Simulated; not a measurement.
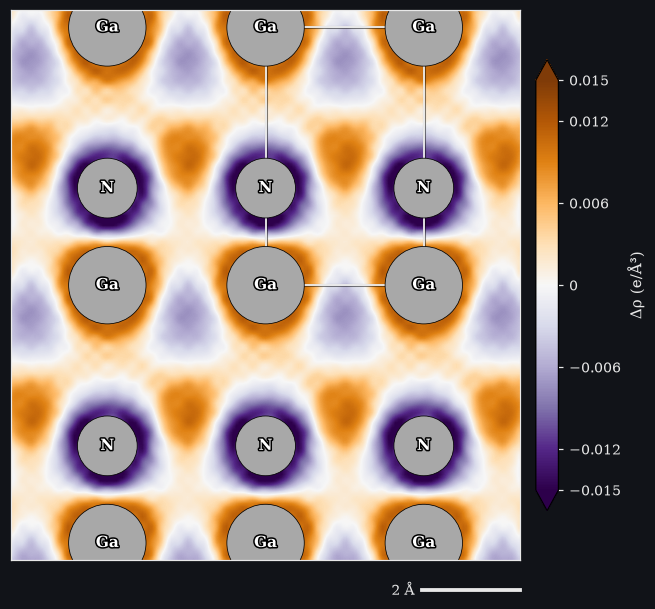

GaN. Difference of the valence pseudo-densities of two functionals at the same geometry, on the (010) plane of the calculation cell: one of PBE and r2SCAN less the other.

Both computed with an electronic-structure code (plane waves, PAW), on the same k-point mesh. Grey discs cover the atomic cores.

```
Ga N
1.0
     3.21843    0.00000    0.00000
    -1.60921    2.78724    0.00000
     0.00000    0.00000    5.24303
Ga N
2 2
Direct
  0.33333 0.66667 0.99913
  0.66667 0.33333 0.49913
  0.33333 0.66667 0.37587
  0.66667 0.33333 0.87587
```

**Which was subtracted from which, and what does the map show?**

It is PBE less r2SCAN. Against r2SCAN, PBE gives more density around Ga (+0.008 e/Å³ on average at 1.0 Å from the nucleus) and less density around N (−0.013 e/Å³ on average at 0.8 Å from the nucleus).

Wall times with 4 atoms in the input: PBE single point, 73 s; r2SCAN single point, 86 s. They ran on one thread of Intel Xeon Platinum 8375C (Ice Lake). Each time covers all that its run computed. The hosts were shared, and the program was a development build.
